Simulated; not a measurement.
## Run report: TaC, geometry relaxation (part 1 of 2)

TaC (slab, 8 atoms in the cell), computed with DFT PBEsol, scalar-relativistic, plane waves, PAW, no spin polarisation.

The structure derives from an entry of the Crystallography Open Database. The input holds or restrains some coordinates. It belongs to a series of runs on one base structure; here: clean slab, lower half held.

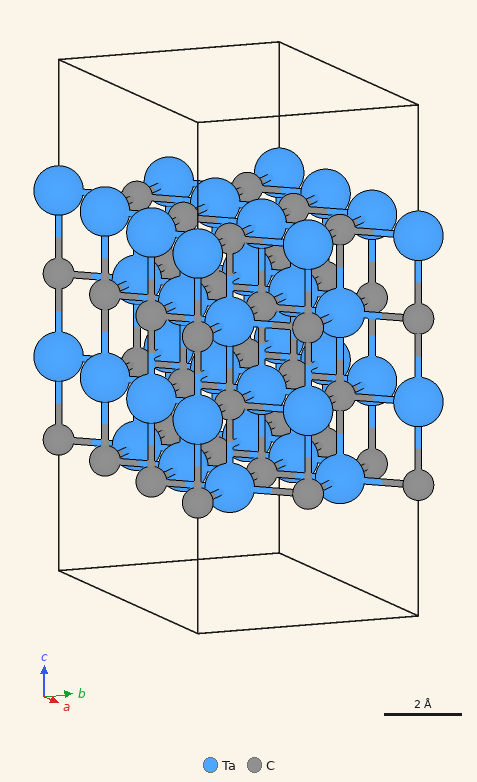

Fig. 1: The input geometry (ball-and-stick view of the 3 × 2 repeat of the cell, with the vacuum cut short, seen slightly off an axis). An atom can appear more than once, as a periodic image. Near neighbours in the periodic cell (some may lie outside the picture): Ta has 5 C at 2.22 Å; C has 5 Ta at 2.22 Å; Ta has 6 C at 2.22 Å; C has 6 Ta at 2.22 Å.

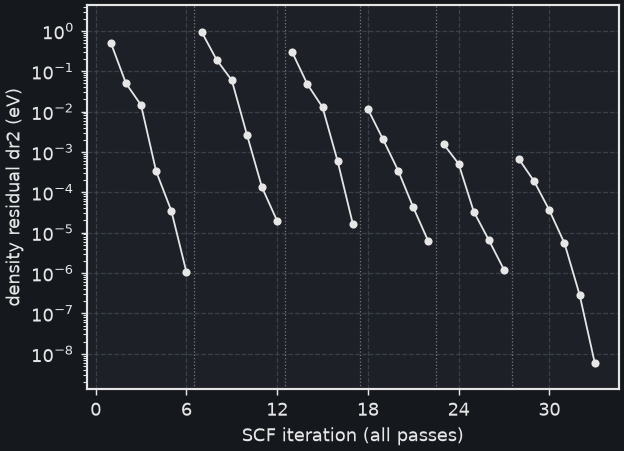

Fig. 2: Convergence of the self-consistent field: density residual dr2 against the SCF iteration. The dotted lines part the SCF passes of the relaxation: geometry steps, rejected trials and re-solves on a re-selected basis. The 6 passes take 5 to 6 iterations each, 33 in all.

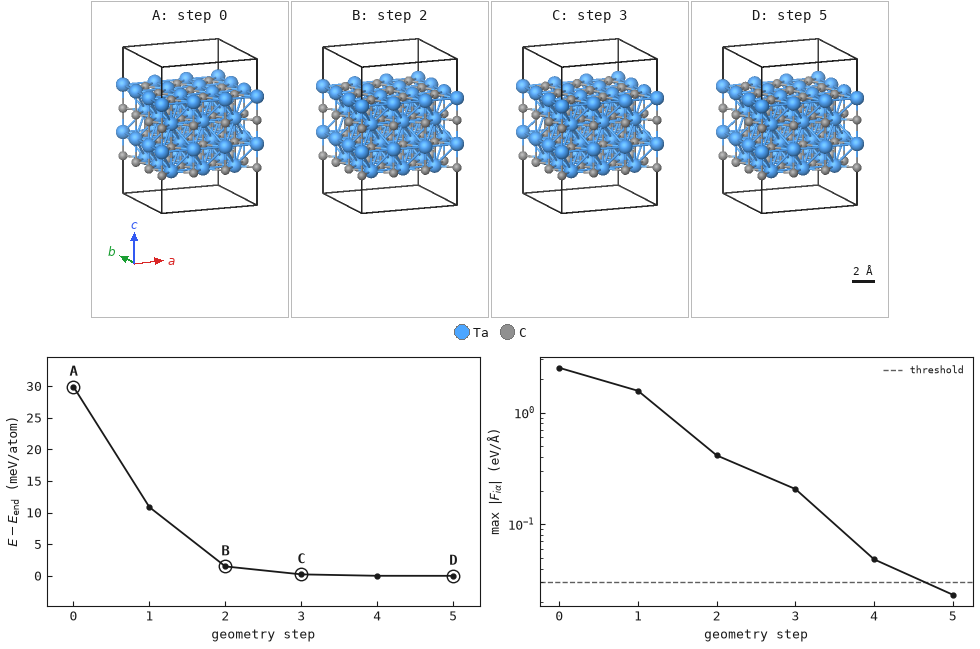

Fig. 3: Frames of the restrained relaxation (ball-and-stick view of the 3 × 3 repeat of the cell, with the vacuum cut short, seen slightly off an axis) above the curves, on which the letters mark them (the first geometry is step 0 here and step 1 in the log).

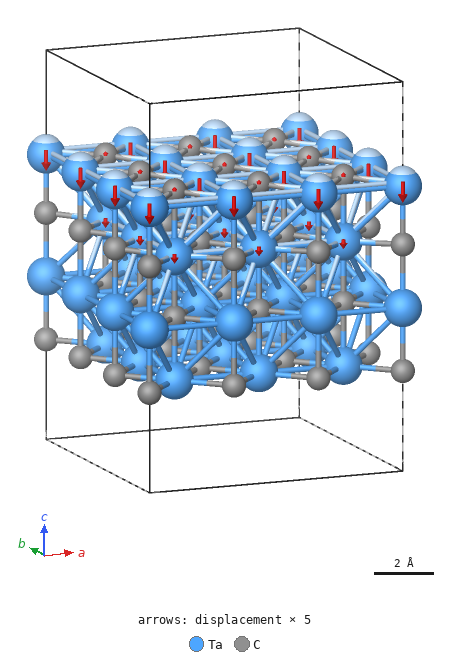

Fig. 4: Start (faint) and end (solid) with the displacements as red arrows, magnified 5 times (ball-and-stick view of the 3 × 3 repeat of the cell, with the vacuum cut short, seen slightly off an axis). After 5 geometry steps the energy has fallen by 29.9 meV per atom. Largest force component left free by the constraints: 2.5 eV/Å at the start, 0.023 eV/Å at the end. Ta7 moves most: 0.15 Å. By element the largest moves are Ta 0.15 Å, C 0.03 Å. The cell stays as it was. Distances before and after: C6–Ta7 2.220 → 2.054 Å, Ta5–C8 2.220 → 2.317 Å, C4–Ta5 2.220 → 2.153 Å, Ta5–Ta7 3.139 → 3.083 Å. Among the angles that change: Ta7–C8–Ta7 180.0° → 170.8°, Ta5–C8–Ta7 90.0° → 85.4°, Ta5–C6–Ta5 180.0° → 175.6°. (Atoms are counted from 1 in the order of the input.)

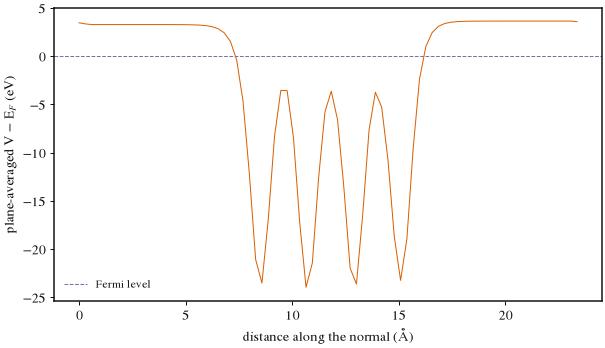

Fig. 5: Plane average of the electrostatic potential energy of an electron across the cell, from the Fermi level. The vacuum level lies 3.65 eV above the Fermi level on the upper side and 3.29 eV on the lower.

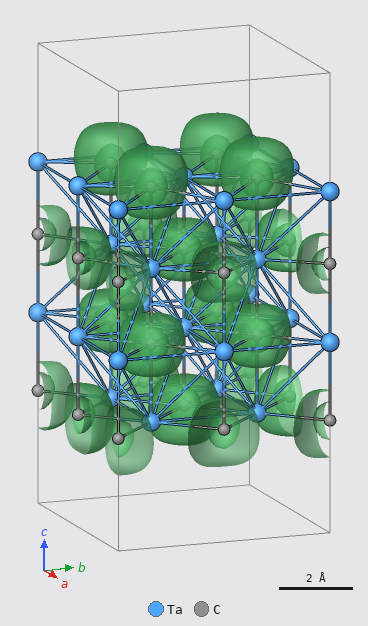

Fig. 6: Isosurface of the ELF at 0.65 (green), seen slightly off an axis. Core shells and regions of very low density are left out. Sticks mark near contacts. Values along some short contacts: Ta–C (2.05 Å): the ELF is about 0.35 at the midpoint. Ta–Ta (3.08 Å): the ELF is about 0.30 at the midpoint (no shared electron pair). The fields are those of the smooth PAW valence density.

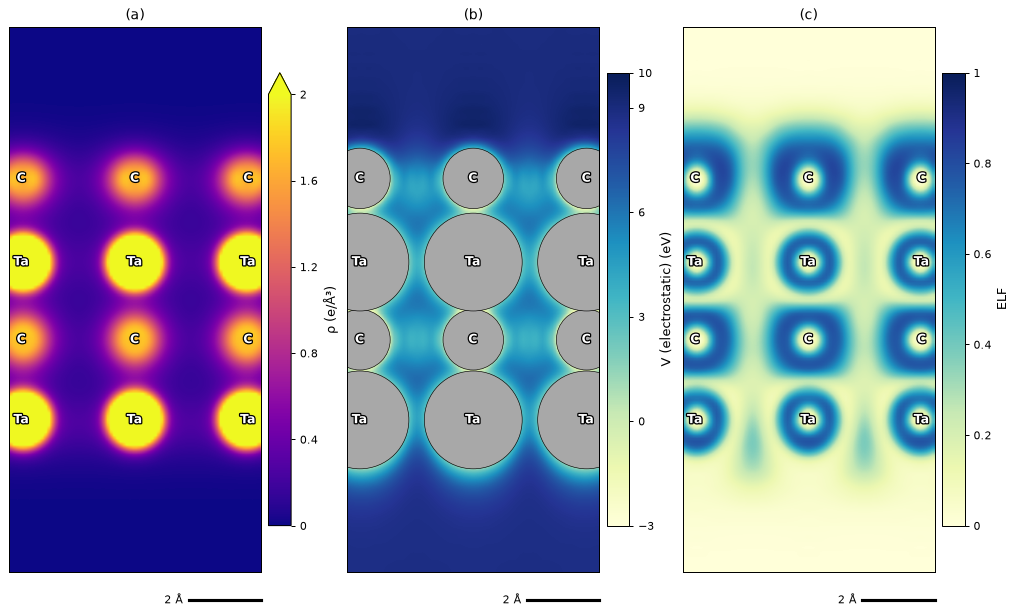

Fig. 7: (a) valence charge density (pseudo); (b) electrostatic potential energy of an electron; (c) electron localisation function on the (100) plane of the calculation cell, a cut from vacuum to vacuum. Grey discs, where drawn, cover atomic cores. Atoms in the plane: Ta and C. Ta–C (2.15 Å): ρ is about 0.66 e/Å³ halfway; the ELF is about 0.25 at the midpoint; a polar contact without a shared pair, in a metal. Ta–C (2.22 Å): the density is about 0.61 e/Å³ at the midpoint; the ELF is about 0.30 at the midpoint (a polar contact without a shared pair, in a metal). Ta–C (2.32 Å): the density is about 0.49 e/Å³ at the midpoint; the ELF is about 0.25 at the midpoint; no shared pair; the contact is polar. Ta–Ta (3.14 Å): ρ at the midpoint is about 0.26 e/Å³; the ELF is about 0.30 at the midpoint; no shared electron pair. The density dies away to nearly zero in the vacuum. The strong features right at Ta lie inside the PAW spheres (semicore, d or f shells) and say nothing about bonding.

The input that produced these results follows, with the program's output.

### Input
```yaml
crystal:
  lattice:
    - [3.1393032033, 0.0, 0.0]
    - [0.0, 3.1393032033, 0.0]
    - [0.0, 0.0, 23.6594677497]
  atoms:
    - { symbol: Ta, position: [0.5, 0.5, 0.3592642104] }
    - { symbol: C, position: [0.0, 0.0, 0.3592642104] }
    - { symbol: Ta, position: [0.0, 0.0, 0.4530880701] }
    - { symbol: C, position: [0.5, 0.5, 0.4530880701] }
    - { symbol: Ta, position: [0.5, 0.5, 0.5469119299] }
    - { symbol: C, position: [0.0, 0.0, 0.5469119299] }
    - { symbol: Ta, position: [0.0, 0.0, 0.6407357896] }
    - { symbol: C, position: [0.5, 0.5, 0.6407357896] }
basis:
  ecutwfc: 420
kpoints:
  mp_grid: { grid: [9, 9, 1] }
hamiltonian:
  xc: pbesol
scf:
  occupations: { method: gaussian, width: 0.1 }
output:
  forces: true
  eigenvalues: true
  write_density: true
  write_potential: true
  elf: true
  volumetric_format: npy
relax:
  adjacent_minimum: "off"
  f_tol: 0.03
  max_steps: 70
  constraints: [{ sites: [0, 1, 2, 3] }]
efield:
  axis: 3
  dipole_correction: true
  ramp_width: 0.04
```

Launch command:
```bash
dft run input.yaml --threads 1 --pin off --max-ram 2560MiB --backend cpu --events-out ev --progress --plain --runs-dir out
```

### Output
```
Engine: dft, x86_64-unknown-linux-gnu
Pseudopotentials: kind: paw
Pseudopotential: Ta, paw, valence charge 13, recommended cutoff 420 eV (normal), Ta.paw
Pseudopotential: C, paw, valence charge 4, recommended cutoff 420 eV (normal), C.paw
Functional definition: PBEsol
  exchange = pbesol_x
  correlation = pbesol_c
Crystal: 8 atoms, lattice volume = 233.169 Å³
Basis set: ecut = 420 eV, 4583 PW (Γ), exchange–correlation on 48×48×320 points (8 copies of the dense FFT grid, shifted against one another)
Bands: 42, of which v1, the nominal top of the filled ones, is band 34 counted from 1 (33 counted from 0)
Symmetry: 8 space group operations
k-points: 15 of 81
Non-local potential: Ta, projectors of the file, l = 0: 3, l = 1: 2, l = 2: 2, l = 3: 1
Non-local potential: C, projectors of the file, l = 0: 2, l = 1: 2, l = 2: 1
PAW form: soft (Blöchl's): semilocal exchange-correlation on the pseudo side does not see the compensation charge
PAW frozen core: Ta, regenerated for the run's functional, and the local potential with it (the file was generated under x = pbe(κ = 0.804, μ = 0.2195149727645171), c = pbe(β = 0.06672455060314922))
PAW frozen core: C, regenerated for the run's functional, and the local potential with it (the file was generated under x = pbe(κ = 0.804, μ = 0.2195149727645171), c = pbe(β = 0.06672455060314922))
PAW one-centre angular grid: Ta, 590 points (default); XC on 64 Gauss nodes
PAW one-centre angular grid: C, 110 points (default); XC on 64 Gauss nodes
Initial density: superposition of atomic densities (neutral atoms: chi_scale 0, normalization atom), corrected by the library's trained network
Initial wavefunctions: pseudopotential atomic-orbital guess
Functional: x = pbesol(κ = 0.804, μ = 0.12345679012345678), c = pbesol(β = 0.046)
SCF iter   1: F=—  HF=-40215.392586 eV  |F-HF|=—  |Δ(HF+E_count)|=         —  Δρ=8.22e-3  dr2=5.09e-1  ethr=1.77e-3  p=-0.000 e·Å  D=-2.85e-14 V/Å  ΔV_dip=0.00 eV  dr2_dipole=1.61e-6  V_vac-E_F(+/−)=3.85/3.85 eV  ⟨swp⟩=8.5  Hψ=3242  notcnv=0
efield: sawtooth ramp at fractional position 0.9800 (placed from the atoms, in the widest stretch of the axis that holds none; the zero of the levels goes with the place), width 0.0400; the density the first Hamiltonian is built on has a dipole p = -0.000 e·Å; the dipole correction subtracts the counter field D = -2.85e-14 V/Å, which shifts the + side's vacuum level by +0.00 eV against the − side's; the planar-averaged density in the ramp window peaks in size at 1.5e-5 e/Å³
preconditioner: auto → LDOS  [metal: Δε(μ)=0.067 eV  Ē_g=7.598 eV  σ=0.100 eV  W_gap=0.36  n_scr=44 (ndim 8)  ℏωp=14.6 eV  f_vac=0.553  D(μ)=6.19/eV (n_scr^D=44)  β→1.0]
SCF iter   2: F=—  HF=-40215.336776 eV  |F-HF|=—  |Δ(HF+E_count)|=   5.58e-2  Δρ=3.60e-3  dr2=5.01e-2  ethr=7.48e-4  p=0.000 e·Å  D=4.51e-6 V/Å  ΔV_dip=-0.00 eV  dr2_dipole=4.96e-7  V_vac-E_F(+/−)=3.55/3.55 eV  ⟨swp⟩=2.1  Hψ=1078  notcnv=0  defer=28
SCF iter   3: F=—  HF=-40215.333283 eV  |F-HF|=—  |Δ(HF+E_count)|=   3.49e-3  Δρ=1.16e-3  dr2=1.45e-2  ethr=7.37e-5  p=0.000 e·Å  D=3.33e-6 V/Å  ΔV_dip=-0.00 eV  dr2_dipole=1.70e-7  V_vac-E_F(+/−)=3.49/3.49 eV  ⟨swp⟩=2.1  Hψ=901  notcnv=0  defer=28
SCF iter   4: F=—  HF=-40215.332121 eV  |F-HF|=—  |Δ(HF+E_count)|=   1.16e-3  Δρ=2.52e-4  dr2=3.28e-4  ethr=2.13e-5  p=0.000 e·Å  D=2.99e-6 V/Å  ΔV_dip=-0.00 eV  dr2_dipole=2.90e-8  V_vac-E_F(+/−)=3.41/3.41 eV  ⟨swp⟩=2.1  Hψ=839  notcnv=0  defer=26
SCF iter   5: F=—  HF=-40215.332106 eV  |F-HF|=—  |Δ(HF+E_count)|=   1.54e-5  Δρ=7.98e-5  dr2=3.50e-5  ethr=4.83e-7  p=0.000 e·Å  D=2.66e-6 V/Å  ΔV_dip=-0.00 eV  dr2_dipole=8.02e-9  V_vac-E_F(+/−)=3.40/3.40 eV  ⟨swp⟩=3.1  Hψ=1201  notcnv=0  defer=26
SCF iter   6: F=-40215.332113 eV  HF=-40215.332113 eV  |F-HF|=3.64e-7  |Δ(HF+E_count)|=   7.23e-6  Δρ=1.83e-5  dr2=1.05e-6  ethr=3.31e-8  p=0.000 e·Å  D=1.66e-6 V/Å  ΔV_dip=-0.00 eV  dr2_dipole=2.02e-9  V_vac-E_F(+/−)=3.40/3.40 eV  ⟨swp⟩=23.8  Hψ=7145  notcnv=0
SCF 1 converged in 6 iterations: F = -40215.332113 eV  dr2 = 1.05e-6
  Residual-converged pass: ⟨swp⟩=1.0  Hψ=690  notcnv=0  max |occ|·‖R‖ = 6.9e-9 eV (tolerance 1.0e-8 eV)  dr2=1.05e-6  dr2_onsite=1.04e-8  max |Δocc| = 4.0e-10
  greatest PAW one-centre occupation: 1.000 electrons in one spin orbital (limit 2), on the Ta atom at site 4 (counted from 0), in its partial waves of l = 0
relax step   1: F+E_penalty+E_count = -40215.33211344 eV  Δ(F+E_penalty+E_count) = +0.000e0 eV  max|allowed force component| = 2.515e0 eV/Å  Δτ_max = 0.0000 Å  (6 SCF iters, dr2 threshold 2.25e-5 eV, accepted)
Initial density: handed on by an earlier stage of this run
Initial wavefunctions: those handed on with the density
iter 1 solved again at ethr=1.35e-3 eV; its pass at ethr=3.10e-3 eV (dr2=9.15e-1 eV) is discarded
SCF iter   1: F=—  HF=-40215.535541 eV  |F-HF|=—  |Δ(HF+E_count)|=         —  Δρ=9.01e-3  dr2=9.51e-1  ethr=1.35e-3  p=0.000 e·Å  D=1.39e-6 V/Å  ΔV_dip=-0.00 eV  dr2_dipole=3.37e-1  V_vac-E_F(+/−)=3.46/3.46 eV  ⟨swp⟩=1.3  Hψ=2515  notcnv=0  defer=24
efield: sawtooth ramp at fractional position 0.9800 (handed on by an earlier solve), width 0.0400; the density the first Hamiltonian is built on has a dipole p = 0.000 e·Å; the dipole correction subtracts the counter field D = 1.39e-6 V/Å, which shifts the + side's vacuum level by -0.00 eV against the − side's; the planar-averaged density in the ramp window peaks in size at 2.7e-6 e/Å³
preconditioner: auto → LDOS  [metal: Δε(μ)=0.029 eV  Ē_g=7.782 eV  σ=0.100 eV  W_gap=0.16  n_scr=44 (ndim 8)  ℏωp=14.6 eV  f_vac=0.563  D(μ)=5.97/eV (n_scr^D=36)  β→1.0]
SCF iter   2: F=—  HF=-40215.496849 eV  |F-HF|=—  |Δ(HF+E_count)|=   3.87e-2  Δρ=3.36e-3  dr2=1.91e-1  ethr=1.35e-3  p=-0.016 e·Å  D=-1.21e-2 V/Å  ΔV_dip=0.29 eV  dr2_dipole=8.52e-2  V_vac-E_F(+/−)=3.63/3.34 eV  ⟨swp⟩=2.1  Hψ=922  notcnv=0  defer=24
SCF iter   3: F=—  HF=-40215.489990 eV  |F-HF|=—  |Δ(HF+E_count)|=   6.86e-3  Δρ=2.14e-3  dr2=5.97e-2  ethr=2.81e-4  p=-0.025 e·Å  D=-1.93e-2 V/Å  ΔV_dip=0.46 eV  dr2_dipole=1.33e-2  V_vac-E_F(+/−)=3.76/3.30 eV  ⟨swp⟩=2.0  Hψ=970  notcnv=0  defer=26
SCF iter   4: F=—  HF=-40215.484740 eV  |F-HF|=—  |Δ(HF+E_count)|=   5.25e-3  Δρ=5.84e-4  dr2=2.69e-3  ethr=8.78e-5  p=-0.028 e·Å  D=-2.17e-2 V/Å  ΔV_dip=0.51 eV  dr2_dipole=8.62e-4  V_vac-E_F(+/−)=3.78/3.27 eV  ⟨swp⟩=2.0  Hψ=893  notcnv=0  defer=28
SCF iter   5: F=—  HF=-40215.484491 eV  |F-HF|=—  |Δ(HF+E_count)|=   2.50e-4  Δρ=1.77e-4  dr2=1.32e-4  ethr=3.96e-6  p=-0.029 e·Å  D=-2.23e-2 V/Å  ΔV_dip=0.53 eV  dr2_dipole=1.34e-5  V_vac-E_F(+/−)=3.80/3.27 eV  ⟨swp⟩=2.7  Hψ=995  notcnv=0  defer=28
SCF iter   6: F=-40215.484494 eV  HF=-40215.484502 eV  |F-HF|=8.35e-6  |Δ(HF+E_count)|=   1.13e-5  Δρ=5.83e-5  dr2=1.95e-5  ethr=1.47e-7  p=-0.028 e·Å  D=-2.20e-2 V/Å  ΔV_dip=0.52 eV  dr2_dipole=7.72e-9  V_vac-E_F(+/−)=3.80/3.28 eV  ⟨swp⟩=22.5  Hψ=7697  notcnv=0
SCF 2 converged in 6 iterations: F = -40215.484494 eV  dr2 = 1.95e-5
  greatest PAW one-centre occupation: 1.000 electrons in one spin orbital (limit 2), on the Ta atom at site 6 (counted from 0), in its partial waves of l = 0
relax step   2: F+E_penalty+E_count = -40215.48449360 eV  Δ(F+E_penalty+E_count) = -1.524e-1 eV  max|allowed force component| = 1.565e0 eV/Å  Δτ_max = 0.1954 Å  (6 SCF iters, dr2 threshold 1.00e-4 eV, accepted)
SCF iter   1: F=—  HF=-40215.571658 eV  |F-HF|=—  |Δ(HF+E_count)|=         —  Δρ=3.62e-3  dr2=2.93e-1  ethr=1.80e-3  p=-0.028 e·Å  D=-2.20e-2 V/Å  ΔV_dip=0.52 eV  dr2_dipole=1.22e-1  V_vac-E_F(+/−)=3.74/3.22 eV  ⟨swp⟩=4.0  Hψ=1272  notcnv=0  defer=31
efield: sawtooth ramp at fractional position 0.9800 (handed on by an earlier solve), width 0.0400; the density the first Hamiltonian is built on has a dipole p = -0.028 e·Å; the dipole correction subtracts the counter field D = -2.20e-2 V/Å, which shifts the + side's vacuum level by +0.52 eV against the − side's; the planar-averaged density in the ramp window peaks in size at 2.8e-6 e/Å³
preconditioner: auto → LDOS  [metal: Δε(μ)=0.015 eV  Ē_g=7.734 eV  σ=0.100 eV  W_gap=0.08  n_scr=44 (ndim 8)  ℏωp=14.6 eV  f_vac=0.560  D(μ)=6.22/eV (n_scr^D=44)  β→1.0]
SCF iter   2: F=—  HF=-40215.563320 eV  |F-HF|=—  |Δ(HF+E_count)|=   8.34e-3  Δρ=1.45e-3  dr2=4.75e-2  ethr=4.31e-4  p=-0.019 e·Å  D=-1.50e-2 V/Å  ΔV_dip=0.35 eV  dr2_dipole=2.07e-2  V_vac-E_F(+/−)=3.63/3.27 eV  ⟨swp⟩=2.1  Hψ=865  notcnv=0  defer=31
SCF iter   3: F=—  HF=-40215.561513 eV  |F-HF|=—  |Δ(HF+E_count)|=   1.81e-3  Δρ=1.18e-3  dr2=1.28e-2  ethr=6.99e-5  p=-0.016 e·Å  D=-1.24e-2 V/Å  ΔV_dip=0.29 eV  dr2_dipole=1.95e-3  V_vac-E_F(+/−)=3.59/3.29 eV  ⟨swp⟩=2.9  Hψ=1270  notcnv=0  defer=31
SCF iter   4: F=—  HF=-40215.559466 eV  |F-HF|=—  |Δ(HF+E_count)|=   2.05e-3  Δρ=2.10e-4  dr2=5.86e-4  ethr=1.89e-5  p=-0.015 e·Å  D=-1.18e-2 V/Å  ΔV_dip=0.28 eV  dr2_dipole=2.18e-4  V_vac-E_F(+/−)=3.58/3.30 eV  ⟨swp⟩=2.0  Hψ=907  notcnv=0  defer=31
SCF iter   5: F=-40215.559462 eV  HF=-40215.559470 eV  |F-HF|=8.11e-6  |Δ(HF+E_count)|=   4.01e-6  Δρ=6.78e-5  dr2=1.67e-5  ethr=1.47e-7  p=-0.015 e·Å  D=-1.16e-2 V/Å  ΔV_dip=0.28 eV  dr2_dipole=3.63e-7  V_vac-E_F(+/−)=3.58/3.30 eV  ⟨swp⟩=23.1  Hψ=7929  notcnv=0
SCF 3 converged in 5 iterations: F = -40215.559462 eV  dr2 = 1.67e-5
relax step   3: F+E_penalty+E_count = -40215.55946207 eV  Δ(F+E_penalty+E_count) = -7.497e-2 eV  max|allowed force component| = 4.130e-1 eV/Å  Δτ_max = 0.0535 Å  (5 SCF iters, dr2 threshold 1.00e-4 eV, accepted)
```

Run time: a run of the PBEsol relaxation behind this (8 atoms in its input) took 1.8 min of wall time on one thread of AMD EPYC 7R43 (Zen 3), with a peak memory of 0.49 GiB. The host was shared, so the time is rough. The program was a development build.
